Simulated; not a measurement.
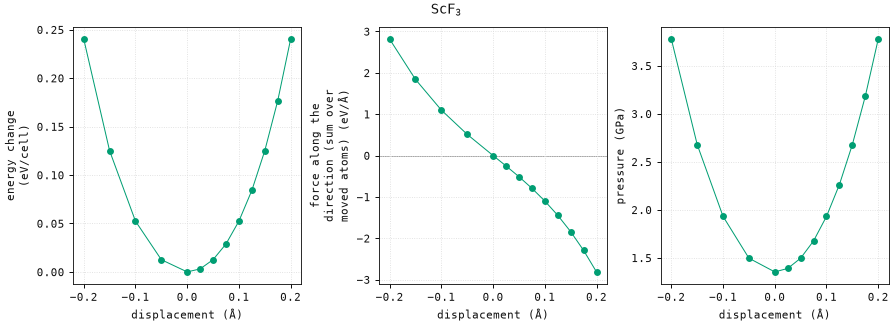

The plot gives the computed energy change, force along the direction (sum over moved atoms) and pressure against displacement for ScF₃, space group Pm-3m (No. 221).

The given structure:
```
CELL_PARAMETERS angstrom
4.01245 0.00000 0.00000
0.00000 4.01245 0.00000
0.00000 0.00000 4.01245
ATOMIC_POSITIONS crystal
Sc 0.00000 0.00000 0.00000
F 0.50000 0.00000 0.00000
F 0.00000 0.50000 0.00000
F 0.00000 0.00000 0.50000
```

Method: all atoms of one element of a crystal moved along a line, all else fixed, by plane-wave density functional theory with PAW datasets, free energies less that of the undisturbed cell, pressure positive in compression; scalar-relativistic. Level: r2SCAN, no spin polarisation.

```json
{"setting": "wave cutoff", "value": "500 eV"}
{"setting": "k mesh", "value": "6×6×6"}
{"setting": "occupations", "value": "Gaussian"}
{"setting": "smearing width", "value": "0.05 eV"}
{"setting": "k shift", "value": "(0, 0, 0) (mesh steps)"}
{"setting": "start", "value": "as given"}
{"setting": "moved element", "value": "F"}
{"setting": "direction", "value": "(-1, 0, 0) (Cartesian unit vector)"}
```

The points at displacement −0.15, −0.05, 0.1 and 0.2 follow from computed ones by symmetry.

Is the starting structure at a minimum along this coordinate?

Answer. Yes: the energy rises on both sides of the starting structure, which is therefore a minimum along this path.

Read off the course of the force along the direction (sum over moved atoms).

Answer. It falls from 2.81 eV/Å at displacement −0.200 Å to −2.81 eV/Å at 0.200 Å, and changes sign near 0.000 Å.

Keep in mind: reference crystal is not relaxed.

Timing: 9 of the runs behind this (r2SCAN single point; inputs of 4 atoms) needed 4.2 to 14 s of wall time each (median 14 s), on one thread of Arm Neoverse V1. Launch command: `dft run input.yaml --threads 1 --pin off --max-ram 2560MiB --backend cpu --events-out ev --progress --plain --runs-dir out`. The hosts were shared with other jobs. The program was a development build.
